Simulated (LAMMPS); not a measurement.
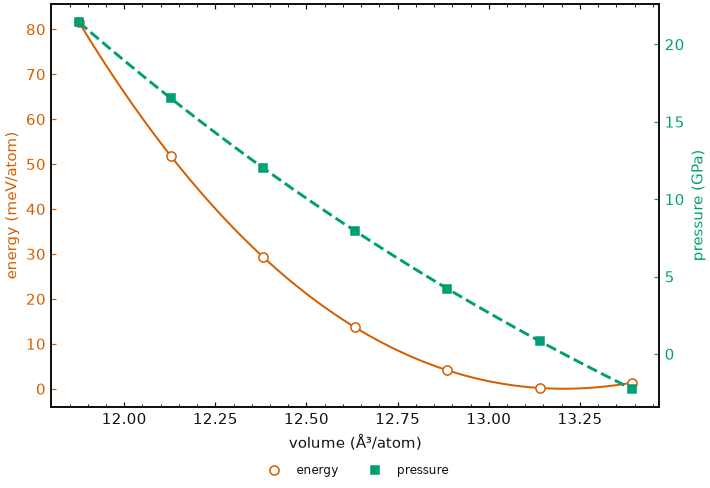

The plot gives the computed energy and pressure against volume for SiO₂, space group P3_221 (No. 154).

Cell as given: a = 4.917 Å, b = 4.917 Å, c = 5.432 Å, α = 90.00°, β = 90.00°, γ = 120.00°; 9 atoms.

Computed with LAMMPS 22 Jul 2025 update 4: interatomic potential or force field; energies at scaled volumes of the given cell, shape and fractions fixed unless a setting frees them, counted from the fit's minimum, third-order Birch-Murnaghan fit.

- method: Tersoff
- potentials: SiO.tersoff

What equilibrium volume and bulk modulus follow from the curve?

A third-order Birch–Murnaghan fit gives V0 = 13.21 Å³/atom, B0 = 165 GPa and B′ = 3.9.

How does the pressure vary with volume?

It falls from 21.43 GPa at volume 11.88 Å³/atom to −2.25 GPa at 13.39 Å³/atom, and changes sign near 13.21 Å³/atom.

Caveats: the atomic fractions, and in a volume scan the shape, are frozen while scaling, which makes layered, chain and framework solids too stiff.

The LAMMPS run behind this took 0.08 s (wall time) on one thread of Arm Neoverse V2. Launch command: `lmp -in in.lammps -log none -nocite`. The host was shared with other jobs.
